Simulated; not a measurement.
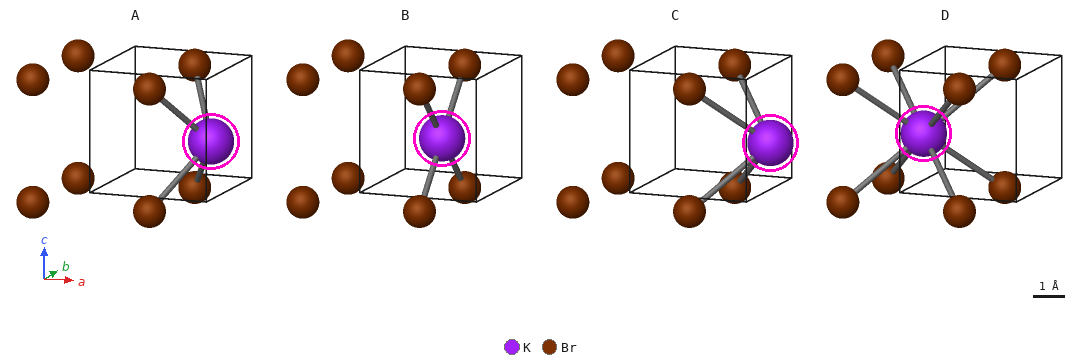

4 geometries from a converged minimum-energy path of a 2-atom cell of KBr (set up in Pm-3m), shuffled. A ball-and-stick model of the simulation cell (origin moved), seen slightly off an axis. The moving atom is ringed, with any periodic copies. Bonds to atoms that aren't drawn are left out.

Computed with DFT, LDA, PAW with the program's default frozen-core files, scalar-relativistic. Settings: plane-wave cutoff 420 eV; k-point mesh 6 × 6 × 6; Fermi-Dirac smearing 0.02 eV; 5 movable images; climbing image.

**Which frame is the top of the path?**

B. In order along the path, whose images run from 0 to 6: D (image 0, 0.00 eV), B (image 3, +0.55 eV), A (image 5, +0.08 eV), C (image 6, 0.00 eV). The K atom travels furthest, 4.04 Å from end to end, along +a, on a straight line. At the highest image its nearest neighbour (Br) is 2.86 Å away, against 3.50 Å at the start.

The run behind this (2 atoms in its input) took 2.3 min (wall time) on 4 threads (processor not recorded). Command: `dft run input.yaml --threads 4 --pin off --max-ram 4096MiB --backend cpu --events-out ev --progress --plain --runs-dir out`. The program was a development build.
